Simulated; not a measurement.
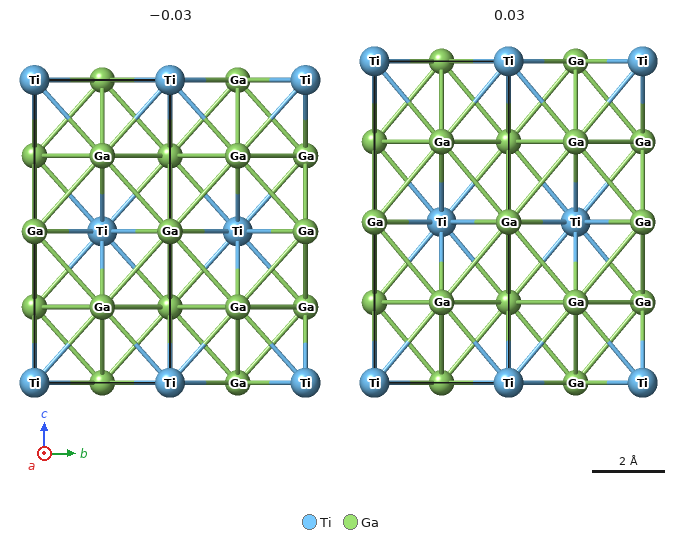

Crystalline TiGa₃ (set up in I4/mmm), under uniaxial strain along c (a, b relaxed, atoms fixed by symmetry), with energies (extrapolated to zero smearing) counted from the relaxed crystal, which is the row at zero. The picture shows the first and the last member. A ball-and-stick model of the cell of the calculation, repeated 1 × 2 × 1 with one cell outlined, seen along the a axis.

Computed with an electronic-structure code: DFT PBEsol, scalar-relativistic, plane waves, PAW. (plane-wave cutoff 420 eV; k-point mesh 10 × 10 × 4; occupations gaussian; smearing width 0.1 eV; no spin polarisation; force threshold 0.008 eV/Å)

```csv
strain,energy (meV/atom),a (Å),c (Å)
−0.03,8.61,3.767,8.416
−0.02,3.70,3.760,8.503
−0.01,0.87,3.752,8.590
0.0,0.00,3.746,8.676
0.01,?,?,?
0.02,3.52,3.733,8.850
0.03,7.65,3.728,8.937
```

### One row is withheld. What does the calculation give there?

A parabola through three neighbouring rows (0.0, 0.02, 0.03) gives, with Lagrange weights, (0.3333)(0.00) + (1.0000)(3.52) + (−0.3333)(7.65) = 0.97 meV/atom. The calculation gives 0.94 meV/atom (a = 3.739 Å, c = 8.763 Å). The estimate is 0.03 meV/atom too high. From the first member to the last: Ga–Ga 2.824 → 2.910 Å, Ga–Ti 2.824 → 2.910 Å, Ga–Ga 2.664 → 2.636 Å.

The whole series:

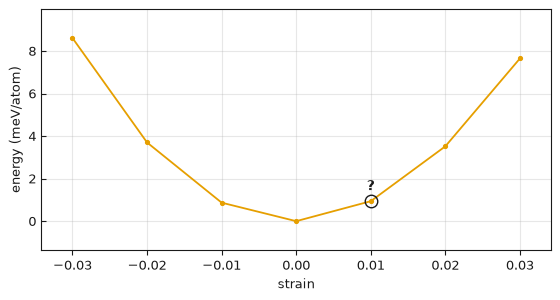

Whether another phase lies lower wasn't checked.

Wall time of the runs with 8 atoms in the input, where recorded: PBEsol single point, 28 s on one thread of Arm Neoverse V1; PBEsol cell relaxation (6 runs), 35 to 40 s each on one thread of AMD EPYC 9R45 (Zen 5). Launch command: `dft run input.yaml --threads 1 --pin off --max-ram 2560MiB --backend cpu --events-out ev --progress --plain --runs-dir out`. Each time covers all that its run computed. The hosts were shared, and the program was a development build.
